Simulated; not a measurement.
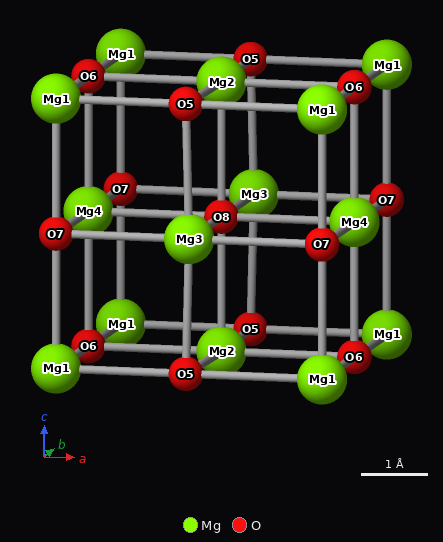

Fig. 1: The structure as given in the input (ball-and-stick view of the cell of the calculation, seen slightly off an axis; atoms are numbered from 1 in the order of the input). An atom can appear more than once, as a periodic image.

# Two runs on MgO

System: MgO (P4mm, 8 atoms in the cell).
Method of run 1: DFT r2SCAN, scalar-relativistic, plane waves, PAW, no spin polarisation.

The structure derives from an entry of the Crystallography Open Database. Text and figures count atoms from 1; the logs count them from 0 in places.

### The input, run 1
```yaml
crystal:
  lattice:
    - [4.2042173703, 0.0, 0.0]
    - [0.0, -4.2042173703, 0.0]
    - [0.0, 0.0, -4.2042173703]
  atoms:
    - { symbol: Mg, position: [0.0, 0.0, 0.0] }
    - { symbol: Mg, position: [0.5, 0.5, 0.0] }
    - { symbol: Mg, position: [0.5, 0.0, 0.5] }
    - { symbol: Mg, position: [0.0, 0.5, 0.5] }
    - { symbol: O, position: [0.4881071801, 0.0, 0.0] }
    - { symbol: O, position: [0.0, 0.5, 0.0] }
    - { symbol: O, position: [0.0, 0.0, 0.5] }
    - { symbol: O, position: [0.5, 0.5, 0.5] }
basis:
  ecutwfc: 500
kpoints:
  mp_grid: { grid: [6, 6, 6] }
hamiltonian:
  xc: r2scan
scf:
  occupations: { method: gaussian, width: 0.05 }
output:
  forces: true
  stress: true
  eigenvalues: true
  write_density: true
  write_potential: true
  elf: true
  volumetric_format: npy
```

Launched with:
```bash
dft run input.yaml --threads 1 --pin off --max-ram 2560MiB --backend cpu --events-out ev --progress --plain --runs-dir out
```

Hardware: 1 thread of Arm Neoverse V1, 24 GiB of memory available, shared host.

### Output, shortened to warnings, some set-up lines, iterations and results (run 1)
```
Basis set: ecut = 500 eV, 1863 PW (Γ), exchange–correlation on 128×128×128 points (64 copies of the dense FFT grid, shifted against one another)
Symmetry: 8 space group operations
k-points: 40 of 216 (time reversal used)
Initial density: superposition of atomic densities (neutral atoms: chi_scale 0, normalization atom), corrected by the library's trained network
[...]
SCF iter   1: F=—  HF=-9992.989010 eV  |F-HF|=—  |Δ(HF+E_count)|=         —  Δρ=9.78e-3  dr2=4.12e-2  dr2_τ=2.86e-1  ethr=1.77e-3  ⟨swp⟩=6.2  Hψ=6688  notcnv=0  defer=9
SCF iter   2: F=—  HF=-9993.326744 eV  |F-HF|=—  |Δ(HF+E_count)|=   3.38e-1  Δρ=5.38e-3  dr2=1.46e-2  dr2_τ=6.61e-4  ethr=6.43e-5  ⟨swp⟩=2.1  Hψ=3411  notcnv=0  defer=121
SCF iter   3: F=—  HF=-9993.325787 eV  |F-HF|=—  |Δ(HF+E_count)|=   9.57e-4  Δρ=2.01e-3  dr2=1.15e-3  dr2_τ=2.41e-4  ethr=2.29e-5  ⟨swp⟩=2.0  Hψ=2179  notcnv=0  defer=121
SCF iter   4: F=—  HF=-9993.325680 eV  |F-HF|=—  |Δ(HF+E_count)|=   1.07e-4  Δρ=5.43e-4  dr2=2.51e-4  dr2_τ=4.08e-5  ethr=1.80e-6  ⟨swp⟩=2.0  Hψ=2118  notcnv=0  defer=121
SCF iter   5: F=—  HF=-9993.325632 eV  |F-HF|=—  |Δ(HF+E_count)|=   4.79e-5  Δρ=9.84e-5  dr2=4.01e-6  dr2_τ=6.34e-7  ethr=3.93e-7  ⟨swp⟩=2.0  Hψ=2040  notcnv=0  defer=121
SCF iter   6: F=—  HF=-9993.325633 eV  |F-HF|=—  |Δ(HF+E_count)|=   1.38e-6  Δρ=1.33e-5  dr2=7.66e-8  dr2_τ=6.98e-9  ethr=1.56e-10  ⟨swp⟩=11.3  Hψ=11069  notcnv=0
SCF iter   7: F=-9993.325633 eV  HF=-9993.325633 eV  |F-HF|=1.07e-8  |Δ(HF+E_count)|=   1.21e-8  Δρ=5.15e-6  dr2=1.99e-8  dr2_τ=9.07e-10  ethr=1.20e-10  ⟨swp⟩=5.0  Hψ=8274  …
SCF 1 converged in 7 iterations: F = -9993.325633 eV  dr2 = 1.99e-8
SCF converged after 7 iterations
Free energy (F): -9993.325633 eV
Harris-Foulkes:  -9993.325633 eV  (|F-HF|=1.07e-8)
Internal energy: -9993.325633 eV  (E = F + TS)
E sigma→0 (E₀):  -9993.325633 eV
Fermi energy:    10.628500 eV
--- Per-component energies (eV) ---
  E_band       = -1244.814701
  E_kinetic    = 1027.029320
  E_local      = -6406.654522  (includes V_loc(G=0)·N_el)
  E_nonlocal   = 570.159191
  E_hartree    = 2220.218702
  E_xc         = -413.185229
  E_vxc        = -596.296901  (∫ρ·V_xc dr)
  E_paw        = -1823.928045  (= ΣΔE_a)
  E_vpaw       = -318.043880  (= ΣTr[D̂ρ^β])
  E_aug_tail   = 0.004110  (compensation charges beyond the density's cutoff)
  E_vtau       = 38.547971  (kinetic-family band-sum trace: ∫τ·v_τ [+ j·A + Jᵃ·Aᵃ] dr)
  E_ewald      = -5166.736565
  E_core_change = -0.232596  (= ΣΔE_core)
  E_smearing   = -0.000000  (= −TS)
  E_closure    = 0.000000  (closes the sum)
  Σ components = -9993.325633   (vs F -9993.325633, Δ=0.00e0)
--- Forces (eV/Å), atoms counted from 1 ---
  atom   1  Mg    -0.13905431     0.00000000     0.00000000
  atom   2  Mg    -0.08171138    -0.00000000     0.00000000
  atom   3  Mg    -0.08171138     0.00000000     0.00000000
  atom   4  Mg     0.01553553     0.00000000     0.00000000
  atom   5  O      0.57693349    -0.00000000     0.00000000
  atom   6  O     -0.15821737     0.00000000     0.00000000
  atom   7  O     -0.15821737     0.00000000     0.00000000
  atom   8  O      0.02624006     0.00000000     0.00000000
  max |Σ_I F_I| component: 2.03e-4 eV/Å
--- Stress (GPa, compression-positive) ---
        0.236466      -0.000000       0.000000
       -0.000000       0.034032       0.000000
        0.000000       0.000000       0.034032
  P = ⅓ Tr σ = 0.1015 GPa (1.015 kbar)
```

Run 2 used a changed input.

### The two runs side by side

| quantity | run 1 | run 2 |
| --- | --- | --- |
| outcome | converged | converged |
| free energy per atom (eV) | −1249.1657 | −1249.1560 |
| gap on the mesh (eV) | 5.68 | 5.66 |
| pressure (GPa) | 0.10 | 0.49 |
| largest force (eV/Å) | 0.577 | 1.505 |
| SCF iterations | 7 | 7 |
| irreducible k-points | 40 | 40 |
| plane waves at Γ | 1863 | 1863 |
| wall time (shared host) | 32 s | 29 s |

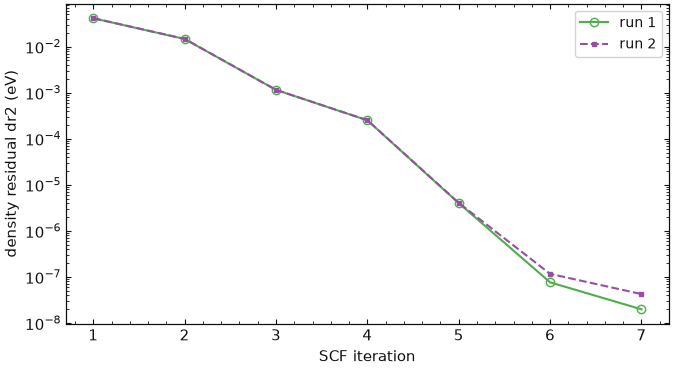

Fig. 2: Convergence of the two runs: density residual dr2 against the SCF iteration. Run 1 takes 7 iterations in all, and run 2 takes 7.

What was changed in the input?

The change (lines with − go, lines with + come):
```diff
-    - { symbol: O, position: [0.4881071801, 0.0, 0.0] }
+    - { symbol: O, position: [0.4702679503, 0.0, 0.0] }
```

With the same functional and potentials, run 2 lies 9.7 meV per atom higher. The pressure goes from 0.10 to 0.49 GPa. The largest force goes from 0.577 to 1.505 eV/Å. The number of SCF iterations is the same.

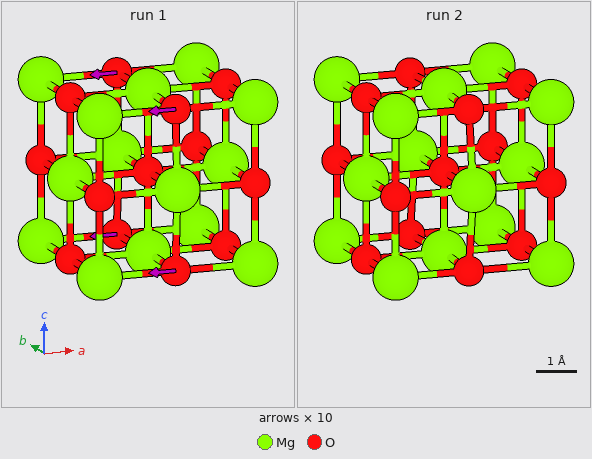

Fig. 3: The two input geometries at one scale (ball-and-stick view of the cell of the calculation, seen slightly off an axis). The pink arrows on the first give the shifts of the atoms relative to the cell, magnified 10 times. The largest move is that of an O atom, 0.075 Å. Mg stays in place. The lattice vectors keep their values. Among the contacts that change: Mg–O 2.052 → 1.977 Å, Mg–O 2.152 → 2.227 Å.

### Output, shortened to warnings, some set-up lines, iterations and results (run 2)
```
Basis set: ecut = 500 eV, 1863 PW (Γ), exchange–correlation on 128×128×128 points (64 copies of the dense FFT grid, shifted against one another)
Symmetry: 8 space group operations
k-points: 40 of 216 (time reversal used)
Initial density: superposition of atomic densities (neutral atoms: chi_scale 0, normalization atom), corrected by the library's trained network
[...]
SCF iter   1: F=—  HF=-9992.911703 eV  |F-HF|=—  |Δ(HF+E_count)|=         —  Δρ=9.79e-3  dr2=4.14e-2  dr2_τ=2.88e-1  ethr=1.77e-3  ⟨swp⟩=6.1  Hψ=6690  notcnv=0  defer=17
SCF iter   2: F=—  HF=-9993.249368 eV  |F-HF|=—  |Δ(HF+E_count)|=   3.38e-1  Δρ=5.39e-3  dr2=1.47e-2  dr2_τ=6.66e-4  ethr=6.47e-5  ⟨swp⟩=2.0  Hψ=3403  notcnv=0  defer=120
SCF iter   3: F=—  HF=-9993.248408 eV  |F-HF|=—  |Δ(HF+E_count)|=   9.60e-4  Δρ=2.01e-3  dr2=1.15e-3  dr2_τ=2.39e-4  ethr=2.30e-5  ⟨swp⟩=2.0  Hψ=2178  notcnv=0  defer=120
SCF iter   4: F=—  HF=-9993.248305 eV  |F-HF|=—  |Δ(HF+E_count)|=   1.03e-4  Δρ=5.45e-4  dr2=2.53e-4  dr2_τ=4.10e-5  ethr=1.79e-6  ⟨swp⟩=2.0  Hψ=2119  notcnv=0  defer=120
SCF iter   5: F=—  HF=-9993.248255 eV  |F-HF|=—  |Δ(HF+E_count)|=   4.97e-5  Δρ=9.91e-5  dr2=4.06e-6  dr2_τ=6.45e-7  ethr=3.95e-7  ⟨swp⟩=2.0  Hψ=2055  notcnv=0  defer=120
SCF iter   6: F=—  HF=-9993.248259 eV  |F-HF|=—  |Δ(HF+E_count)|=   4.35e-6  Δρ=1.62e-5  dr2=1.17e-7  dr2_τ=1.49e-8  ethr=6.35e-9  ⟨swp⟩=2.3  Hψ=2480  notcnv=0  defer=120
SCF iter   7: F=-9993.248259 eV  HF=-9993.248259 eV  |F-HF|=2.56e-8  |Δ(HF+E_count)|=   8.22e-9  Δρ=8.33e-6  dr2=4.26e-8  dr2_τ=4.40e-9  ethr=1.56e-10  ⟨swp⟩=12.5  Hψ=10103  …
SCF 1 converged in 7 iterations: F = -9993.248259 eV  dr2 = 4.26e-8
SCF converged after 7 iterations
Free energy (F): -9993.248259 eV
Harris-Foulkes:  -9993.248259 eV  (|F-HF|=2.56e-8)
Internal energy: -9993.248259 eV  (E = F + TS)
E sigma→0 (E₀):  -9993.248259 eV
Fermi energy:    10.620223 eV
--- Per-component energies (eV) ---
  E_band       = -1244.630661
  E_kinetic    = 1027.179605
  E_local      = -6410.567876  (includes V_loc(G=0)·N_el)
  E_nonlocal   = 570.194428
  E_hartree    = 2222.160199
  E_xc         = -413.218537
  E_vxc        = -596.345909  (∫ρ·V_xc dr)
  E_paw        = -1823.900397  (= ΣΔE_a)
  E_vpaw       = -317.966972  (= ΣTr[D̂ρ^β])
  E_aug_tail   = 0.004051  (compensation charges beyond the density's cutoff)
  E_vtau       = 38.549453  (kinetic-family band-sum trace: ∫τ·v_τ [+ j·A + Jᵃ·Aᵃ] dr)
  E_ewald      = -5164.867136
  E_core_change = -0.232596  (= ΣΔE_core)
  E_smearing   = -0.000000  (= −TS)
  E_closure    = 0.000000  (closes the sum)
  Σ components = -9993.248259   (vs F -9993.248259, Δ=0.00e0)
--- Forces (eV/Å), atoms counted from 1 ---
  atom   1  Mg    -0.40880839     0.00000000     0.00000000
  atom   2  Mg    -0.20457553     0.00000000     0.00000000
  atom   3  Mg    -0.20457553     0.00000000     0.00000000
  atom   4  Mg     0.03868901     0.00000000     0.00000000
  atom   5  O      1.50505049    -0.00000000     0.00000000
  atom   6  O     -0.39555408     0.00000000     0.00000000
  atom   7  O     -0.39555408     0.00000000     0.00000000
  atom   8  O      0.06502709     0.00000000     0.00000000
  max |Σ_I F_I| component: 3.01e-4 eV/Å
--- Stress (GPa, compression-positive) ---
        1.351100      -0.000000       0.000000
       -0.000000       0.066663       0.000000
        0.000000       0.000000       0.066663
  P = ⅓ Tr σ = 0.4948 GPa (4.948 kbar)
```
